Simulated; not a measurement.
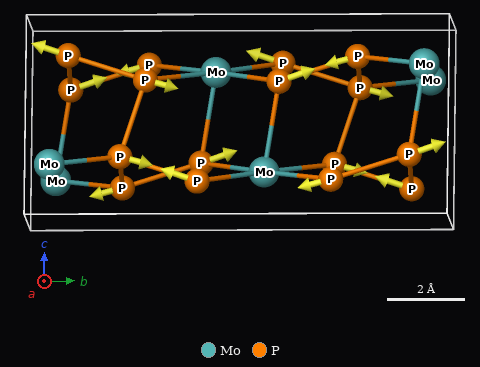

Normal modes of crystalline MoP4, space group C2/c (No. 15), at the zone centre. The optical levels lie at 147, 158, 183, 203, 226, 233, 242, 279, 288, 302, 307, 311, 321, 325, 331, 348, 371, 424, 425, 431, 438, 440, 447, 454, 485, 496, 530 cm⁻¹. One mode is drawn. The yellow arrows are the displacements of the atoms (eigenvector over the root of the mass), of arbitrary overall length and sign. The picture is a ball-and-stick view of the conventional cell (2 times the calculation's cell), seen from a free direction. Lengths and directions refer to the drawn axes.

Computed with an electronic-structure code, DFT PBEsol, scalar-relativistic, plane waves, PAW. Set-up: plane-wave cutoff 420 eV; k-point mesh 8 × 8 × 8; occupations fermi dirac; smearing width 0.15 eV; no spin polarisation.

The frequencies depend somewhat on the k-mesh and the smearing.

### To which level does it belong?

The level at 438 cm⁻¹. This is the B_u mode, optical level 21 of 27, counted from below, infrared-active by symmetry. It stretches the P–P bonds (2.23 Å); the kinetic energy is shared as P 99 %, Mo 1 %. In this calculation the crystal has no gap, so free carriers would screen its infrared response.

The PBEsol phonon run behind this needed 18 min of wall time on 4 threads of Intel Xeon at 2.5 GHz (Skylake/Cascade Lake), with a peak memory of 5.7 GiB. Command: `dft run input.yaml --threads 4 --pin off --max-ram 12288MiB --backend cpu --events-out ev --progress --plain --runs-dir out`. The host was shared, so the time is rough. The program was a development build.
